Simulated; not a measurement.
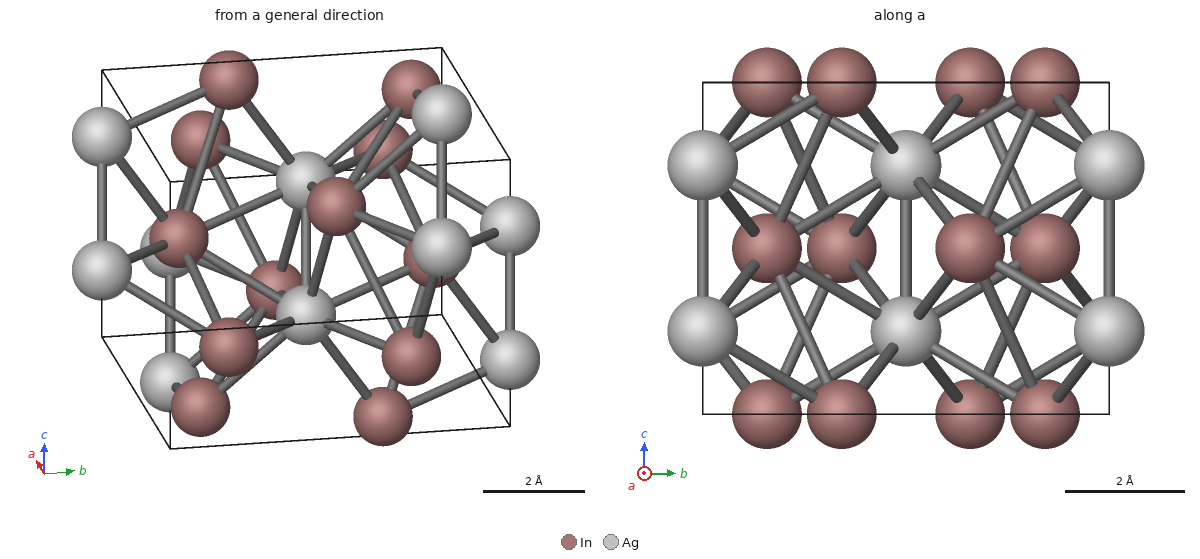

Ball-and-stick representation of a periodic structure, projected from a general direction and along the a axis. Atoms at the boundary of the conventional unit cell (the box) are drawn once for each face, edge or corner they touch.

Contacts drawn as bonds: Ag–Ag up to 3.14 Å, Ag–In up to 3.30 Å, In–In up to 3.37 Å (cut-off distances).

Read off the composition.

In2Ag. The cell holds 8 In, 4 Ag, counting shared atoms by their share.

What lattice type does the structure have?

Body-centred tetragonal.

State the space group and its number.

I4/mcm (No. 140), with In on 8h and Ag on 4a.

The cell started as a structure as deposited in the Crystallography Open Database. Earlier steps of the study, as a rule a relaxation of our own, may have changed the cell and positions, so they can lie some per cent off the listed ones. It went into a calculation with the program.

Timing: a run of the r2SCAN single point behind this (6 atoms in its input) took 13 s on one thread of Arm Neoverse V2, with a peak memory of 0.81 GiB. The host was shared, and the program was a development build.
